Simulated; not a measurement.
# NaF: what the fields show

Input

```
crystal:
  lattice:
    - [0.0, 2.3551299827, 2.2609247834]
    - [2.3551299827, 0.0, 2.2609247834]
    - [2.3551299827, 2.3551299827, 0.0]
  atoms:
    - { symbol: Na, position: [0.0, 0.0, 0.0] }
    - { symbol: F, position: [0.5, 0.5, 0.5] }
basis:
  ecutwfc: 420
kpoints:
  mp_grid: { grid: [10, 10, 10] }
hamiltonian:
  xc: pbe
scf:
  occupations: { method: gaussian, width: 0.05 }
output:
  forces: true
  stress: true
  eigenvalues: true
  write_density: true
  write_potential: true
  elf: true
  volumetric_format: npy
```

Launched as:

```sh
dft run input.yaml --threads 1 --pin off --max-ram 2560MiB --backend cpu --events-out ev --progress --plain --runs-dir out
```

Below, planes, directions and counts refer to the conventional cell (a = 3.33 Å, b = 3.33 Å, c = 4.52 Å, α = 90.00°, β = 90.00°, γ = 90.00°).

Space group I4/mmm.

Theory: DFT PBE, scalar-relativistic, plane waves, PAW.

Core electrons are frozen (PAW), and the valence fields are smoothed inside the atomic spheres.

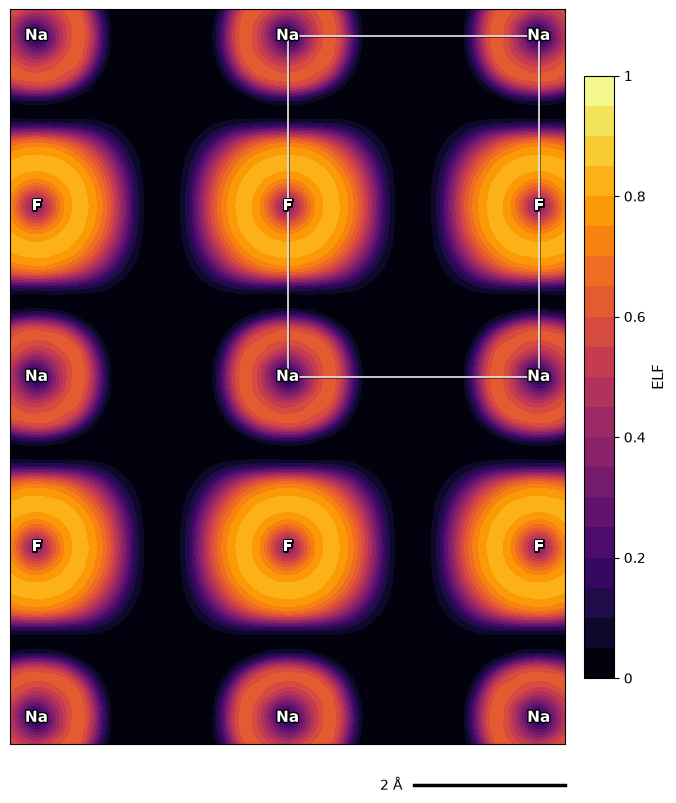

Figure 1. Electron localisation function on the (100) plane of the conventional cell.

### Describe what can be read from this map.

- The section cuts through Na and F sites.
- Na–F (2.26 Å): the ELF is about 0.05 at the midpoint; a largely ionic contact.
- The features right at Na lie inside the PAW spheres, where the map follows smoothed inner orbitals and isn't to be read closely.

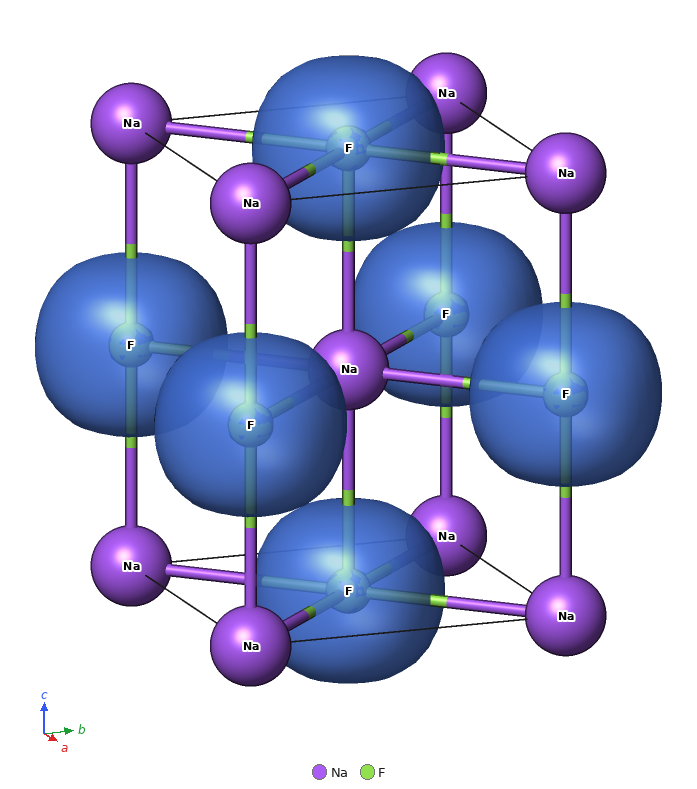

Figure 2. Isosurface of the ELF at 0.6 (blue), seen slightly off an axis. Core shells and regions of very low density are left out. Sticks mark near contacts.

### Where are the electrons localised?

At this value the surface marks out two regions wrapped around F (the valence shell of each), counted in one cell of 4 atoms. Regions shared between cells count once.


 Na–F (2.36 Å): the ELF is about 0.05 at the midpoint; an ionic contact with no shared pair.

### Metal or insulator at this level of theory?

It is gapped, with a Kohn–Sham gap of 6.3 eV at the computed k-points (the band edges may lie off the mesh, which would make the gap smaller).

Run time: a run of the PBE single point behind this (2 atoms in its input) took 2.8 s of wall time on one thread of Arm Neoverse V1, with a peak memory of 0.28 GiB. The host was shared, so the time is rough. The program was a development build.
